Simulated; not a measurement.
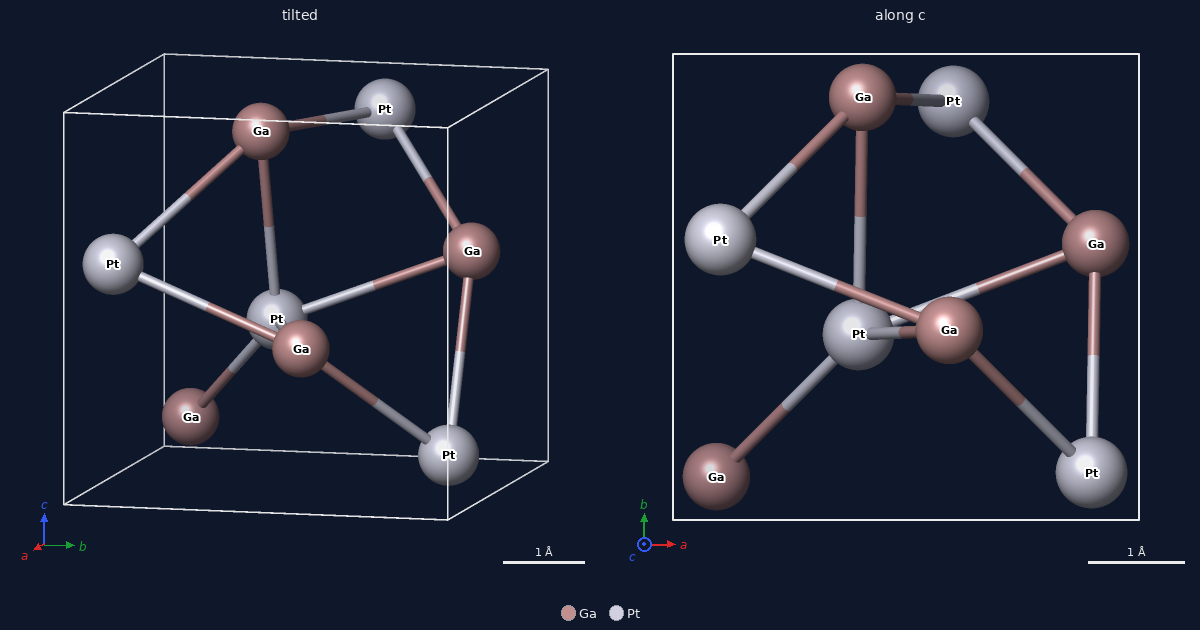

This ball-and-stick model is shown slightly off an axis and along the c axis. The parallelepiped is the conventional unit cell. Cell: a = 4.90 Å, b = 4.90 Å, c = 4.90 Å, α = 90.00°, β = 90.00°, γ = 90.00°.

Origin of the cell: a structure listed in the Materials Project. Earlier steps of the study may have refined or changed the cell and positions. It went into a calculation with the program.

Q: What is this?

A: This is GaPt. Space group: P2_13 (No. 198). Lattice: primitive cubic. It has 8 atoms to the cell (4 Ga, 4 Pt). Around each Ga lie seven Pt at about 2.6 to 2.7 Å. The neighbours of Pt are seven Ga at about 2.6 to 2.7 Å. The bonds build a three-dimensional framework.

Level of theory and settings: unnamed code, DFT PBEsol, scalar-relativistic, plane waves, PAW, E_cut = 420 eV, 8×8×8 k-mesh, Gaussian smearing of 0.1 eV, no spin polarisation.

Q: Classify it as metallic or gapped, with the value.

A: No gap: in this calculation bands cross the Fermi level.

Q: List the Bader charges.

A: Ga +0.77 e; Pt -0.77 e.

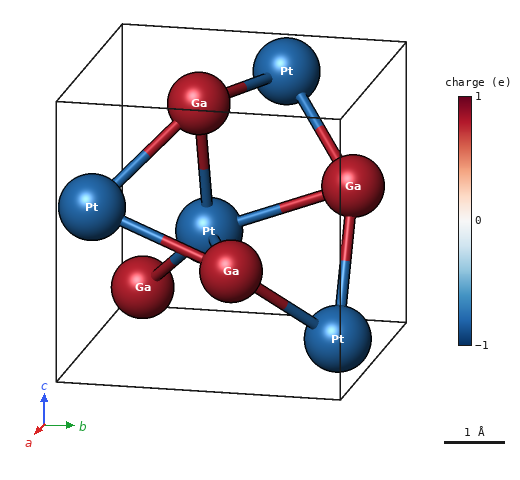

The atoms coloured by those charges. The run's cell of 8 atoms is drawn.

Q: Has the structure come to rest?

A: Yes. All forces vanish to within 0.01 eV/Å. The pressure is 0.0 GPa, close to zero.

A run of the PBEsol single point behind this (8 atoms in its input) took 82 s of wall time on 2 threads of Intel Xeon 6975P-C (Granite Rapids), with a peak memory of 0.98 GiB. Launch command: `dft run input.yaml --threads 2 --pin off --max-ram 5120MiB --backend cpu --events-out ev --progress --plain --runs-dir out`. The host was shared, and the program was a development build.
